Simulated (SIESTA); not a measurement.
**A series of single points on MgI₂**

System: MgI₂ (P-3m1, 3 atoms in the cell).
Method: Kohn-Sham DFT of a periodic cell, LDA, PseudoDojo 0.4 standard, converted to PSML, no spin polarisation (SIESTA 5.4.2).

The 7 runs differ only in the geometry, by an even scaling of the cell at fixed fractional positions. The structure derives from an entry of the Crystallography Open Database.

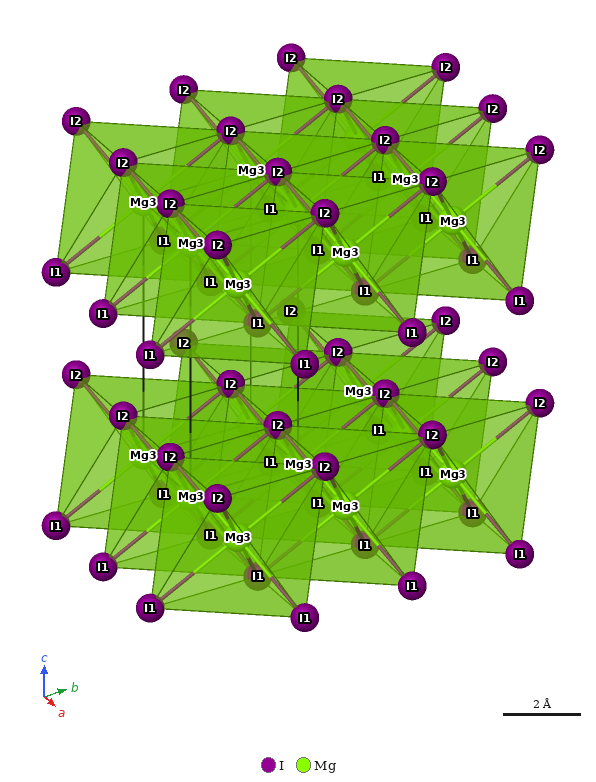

Figure 1. The structure of run 4 (polyhedral view of the cell of the calculation, repeated 2 × 2 × 1, seen slightly off an axis; polyhedra are completed across the faces of the cell; atoms are numbered from 1 in the order of the input). An atom can appear more than once, as a periodic image.

**Input of run 4**
```
SystemName                      MgI2
SystemLabel                     MgI2
NumberOfSpecies                 2
NumberOfAtoms                   3
%block ChemicalSpeciesLabel
  1  53 I
  2  12 Mg
%endblock ChemicalSpeciesLabel

LatticeConstant                 1.0 Ang
%block LatticeVectors
     4.1400000000     0.0000000000     0.0000000000
    -2.0700000000     3.5853451717     0.0000000000
     0.0000000000     0.0000000000     6.8800000000
%endblock LatticeVectors
AtomicCoordinatesFormat         Fractional
%block AtomicCoordinatesAndAtomicSpecies
     0.6666666667     0.3333333333     0.7500000000  1  I
     0.3333333333     0.6666666667     0.2500000000  1  I
     0.0000000000     0.0000000000     0.0000000000  2  Mg
%endblock AtomicCoordinatesAndAtomicSpecies

%block kgrid.MonkhorstPack
    8   0   0  0.0
    0   8   0  0.0
    0   0   4  0.0
%endblock kgrid.MonkhorstPack
XC.Functional                   LDA
XC.Authors                      PW92
PAO.BasisSize                   DZP
PAO.EnergyShift                 0.003 Ry
Mesh.Cutoff                     800 Ry
OccupationFunction              FD
ElectronicTemperature           0.05 eV
MaxSCFIterations                120
SCF.MustConverge                false
SCF.Mixer.Method                Pulay
SCF.Mixer.Weight                0.25
SCF.Mixer.History               8
SCF.DM.Tolerance                5.0e-05
SCF.H.Tolerance                 1.0e-03 eV
WriteForces                     true
Charge.Mulliken                 end
%block PAO.Basis
  Mg 4
  n=2 0 2
    2.614 0.000
  n=3 0 2
    8.196 0.000
  n=2 1 2
    2.949 0.000
  n=3 1 1
    8.196
%endblock PAO.Basis
```

Command:
```bash
siesta < MgI2.fdf > MgI2.out 2>&1
```

Run 2 differs from it as follows:
```diff
-     4.1400000000     0.0000000000     0.0000000000
-    -2.0700000000     3.5853451717     0.0000000000
-     0.0000000000     0.0000000000     6.8800000000
+     4.0840471951     0.0000000000     0.0000000000
+    -2.0420235975     3.5368886212     0.0000000000
+     0.0000000000     0.0000000000     6.7870156286
```

**Results, with one run withheld**

```tsv
run	volume per atom (Å³)	free energy per atom, from the lowest run given (meV)	pressure (GPa)	gap on the mesh (eV)
1	31.998	0.73	0.87	3.46
2	32.679	?	?	?
3	33.360	0.00	−0.63	3.42
4	34.041	4.07	−1.26	3.39
5	34.722	10.67	−1.82	3.36
6	35.402	19.53	−2.33	3.33
7	36.083	30.41	−2.78	3.30
```

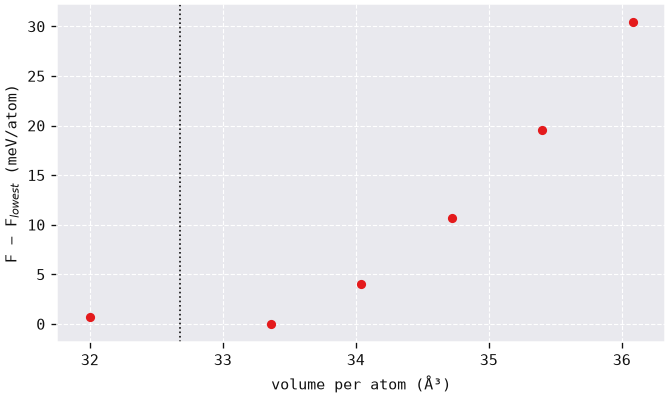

Figure 2. Free energy per atom of the runs given; the dotted line marks run 2.

What should run 2 give?

A cubic polynomial in V^(−2/3) (the Birch–Murnaghan form), fitted to the 6 runs given, misses them by under 0.01 meV per atom. With x = V^(−2/3) − 0.09487 Å⁻², it reads F = 5.5895 − 4805.8 x + 8.3905e+05 x² + 2.1596e+06 x³ (meV per atom). At run 2 it gives −1.23 meV per atom, and the run itself gives −1.23. The slope of the fit gives a pressure −dF/dV of 0.07 GPa there, and the run prints 0.08 GPa. The fit has its minimum at 32.745 Å³ per atom, where V d²F/dV² gives 35.6 GPa. Cell shape and fractional positions are held, so this is the stiffness under even scaling; the relaxed bulk modulus wasn't computed and can be far lower in a crystal of layers, chains or molecules like this one. The gap on the mesh goes, without turning, from 3.46 eV in run 1 to 3.30 eV in run 7; run 2 has 3.44 eV. These are gaps of this functional on this mesh, which can miss the band edges; they aren't the measured gap.

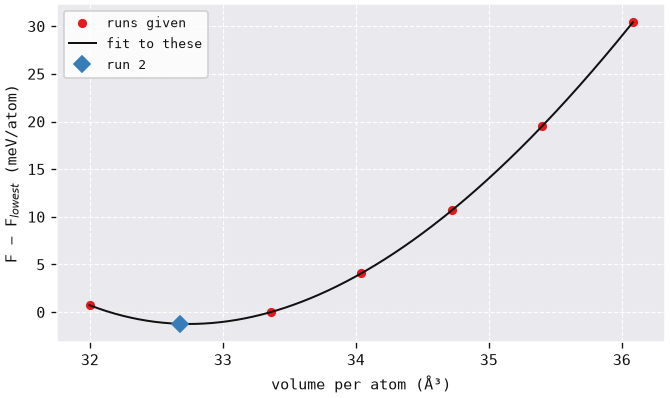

Figure 3. The fit and the withheld run.

**Some lines of the output (run 2)**
```
[...]
outcell: Cell volume (Ang**3)        :     98.0372
stepf: Fermi-Dirac step function
siesta: Etot    =     -2323.329089
siesta: FreeEng =     -2323.329089
        iscf     Eharris(eV)        E_KS(eV)     FreeEng(eV)     dDmax    Ef(eV) dHmax(eV)
siesta: E_KS(eV) =            -2323.7229
siesta: E_KS - E_eggbox =     -2323.7229
siesta: Etot    =     -2323.722896
siesta: FreeEng =     -2323.722896
siesta:         Fermi =      -4.645817
siesta: Cell volume =         98.037219 Ang**3
    Orbital volume contribution        =           2.449240 eV
```

Notes: Points of doubt noted for this run: mulliken charges of long orbitals. With a small basis of atomic orbitals these values can differ much from converged plane-wave results.

Timing: 7 timed runs behind this (LDA single point; inputs of 3 atoms) needed 23 to 26 s of wall time each (median 24 s), on one thread of Arm Neoverse V1. The hosts were shared, so the times are rough.
